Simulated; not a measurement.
```xyz
6
Lattice="2.1173 1.2224 -0.0105 -2.1173 1.2224 0.0105 0.0650 0.0000 10.0185" Properties=species:S:1:pos:R:3 pbc="T T T"
C     0.7166    1.2224    1.6668
C    -0.6733    1.2224    5.0132
C     0.0542    0.0000    8.3492
C     0.0108    0.0000    1.6693
C     0.7383    1.2224    5.0052
C    -0.6516    1.2224    8.3517
```

Space group R-3m (the run itself found C2/m); a cell that goes back to a database of computed crystals (as listed there, or changed since), not necessarily the ambient phase.

The calculation used DFT, LDA, PAW with the program's default frozen-core files, scalar-relativistic; relaxation of cell and atoms.

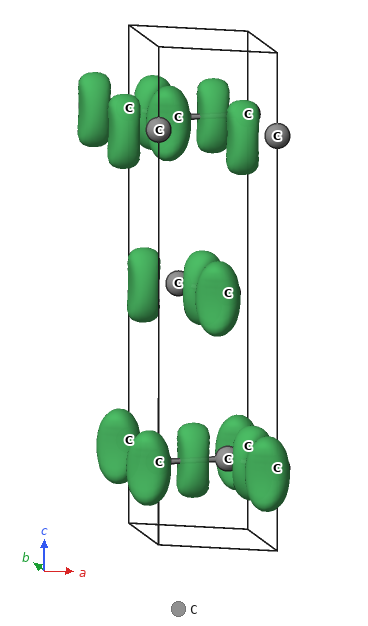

C. Isosurface of the ELF at 0.75 (green), seen slightly off an axis. Core shells and regions of very low density are left out. Sticks mark near contacts.

In a PAW calculation such maps are meaningful between the atoms, not at the nuclei.

### Describe the localisation domains.

The ELF exceeds this value in nine regions between bonded C–C atoms (shared pairs), counted in one cell of 6 atoms. Regions shared between cells count once.

Values along some short contacts:
C–C (1.41 Å): the ELF peaks at about 0.95 between the atoms; localised, covalent bonding.

Cost: the LDA relaxation behind this (2 atoms in its input) took 64 s of wall time on one thread of AMD EPYC 7R43 (Zen 3), with a peak memory of 0.46 GiB. Command: `dft run input.yaml --threads 1 --pin off --max-ram 3072MiB --backend cpu --events-out ev --progress --plain --runs-dir out`. The host was shared, so the time is rough. The program was a development build.
